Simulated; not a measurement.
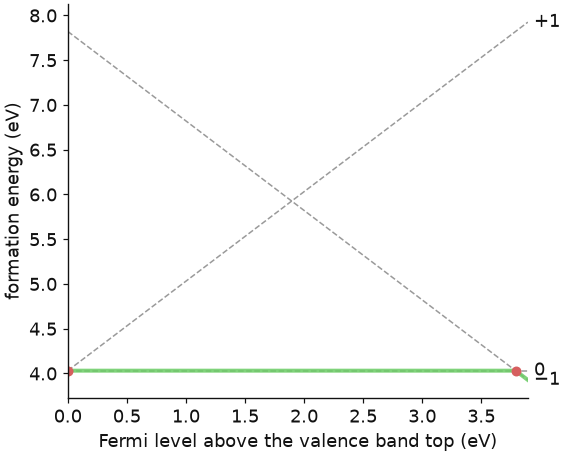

Caption: Formation energy of each charge state against the Fermi level for substitution (removed Hf, added Si) in HfO₂. The thick line follows the lowest charge state; the axis spans the host's computed gap.

The stable charge changes at 0.00 eV (+1/0) and 3.79 eV (0/−1) above the valence band top. Of the charges run, the lowest is +1 at the valence band top, 0 at mid-gap and −1 at the conduction band bottom, 3.89 eV higher. With the Fermi level at mid-gap the formation energy is 4.0 eV against the elements' standard states.

Method: charge states of a point defect in a periodic supercell, each relaxed, energies over the elements' standard states with the Fermi level at the host's valence band top, point-charge and potential alignment terms added, no band filling term, levels over that top; plane waves with PAW datasets; energies extrapolated to zero smearing. Level: PBEsol, allowed.

```
                   setting                                         value
   host atoms in supercell                                            24
               wave cutoff                                        420 eV
                    k mesh                                         2×2×2
               occupations                                      Gaussian
            smearing width                                       0.01 eV
                   k shift                        (0, 0, 0) (mesh steps)
        start displacement                                        0.05 Å
               defect kind                                  substitution
           removed element                                            Hf
             added element                                            Si
              defect place  (0, 0, 0) (fraction of the host cell vector)
                  host gap                                      3.894 eV
static dielectric xx yy zz                         (27.31, 27.31, 31.24)
```

Cell as given: a = 4.830 Å, b = 4.830 Å, c = 3.210 Å, α = 90.00°, β = 90.00°, γ = 90.00°; 6 atoms.

Note: bands overlap; charged cell in a neutralising background; coarse k mesh; fractional moment from partly filled bands; narrow smearing for a metal; potential alignment in doubt; random start near the defect, other minima possible; small supercell; starting moments lost.

Wall times with 24 atoms in the input: PBEsol single point, 3.3 s; PBEsol relaxation (3 runs), 29 to 53 s each. They ran on 4 threads of AMD EPYC 9R45 (Zen 5). Launch command: `dft run input.yaml --threads 4 --pin off --max-ram 10240MiB --backend cpu --events-out ev --progress --plain --runs-dir out`. Each time covers all that its run computed. The machines were shared, so the times are rough. The program was a development build.
